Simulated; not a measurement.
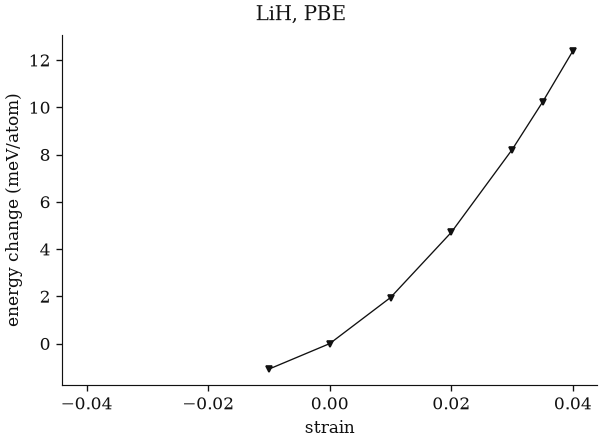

The picture above shows the energy change against strain for LiH, space group Fm-3m (No. 225).

Starting cell:
```yaml
crystal:
  lattice:
    - [0.00000, 2.03250, 2.03250]
    - [2.03250, 0.00000, 2.03250]
    - [2.03250, 2.03250, 0.00000]
  atoms:
    - { symbol: Li, position: [0.00000, 0.00000, 0.00000] }
    - { symbol: H, position: [0.50000, 0.50000, 0.50000] }
```

Method: homogeneous strain of a crystal along one Voigt pattern with engineering shear, fractional coordinates fixed, by plane-wave density functional theory with PAW datasets, free energies less that of the undisturbed cell; scalar-relativistic. Level: PBE, no spin polarisation.

| setting | value |
| --- | --- |
| wave cutoff | 420 eV |
| k mesh | 10×10×10 |
| occupations | Gaussian |
| smearing width | 0.05 eV |
| k shift | (0, 0, 0) (mesh steps) |
| start | as given |
| strain pattern | (1, 1, 0, 0, 0, 0) (xx yy zz yz xz xy with engineering shear) |

The points at strain −0.040, −0.030 and −0.020 are left out of the plot. What values does the calculation give there?

```csv
strain,energy change (meV/atom)
-0.040,1.82
-0.030,-0.26
-0.020,-1.19
```

Caveats: reference crystal is not relaxed.

Cost: 10 of the runs behind this (PBE single point; inputs of 2 atoms) took 0.43 to 0.81 s of wall time each (median 0.72 s), on one thread of Arm Neoverse V2. Launch command: `dft run input.yaml --threads 1 --pin off --max-ram 2560MiB --backend cpu --events-out ev --progress --plain --runs-dir out`. The hosts were shared with other jobs. The program was a development build.
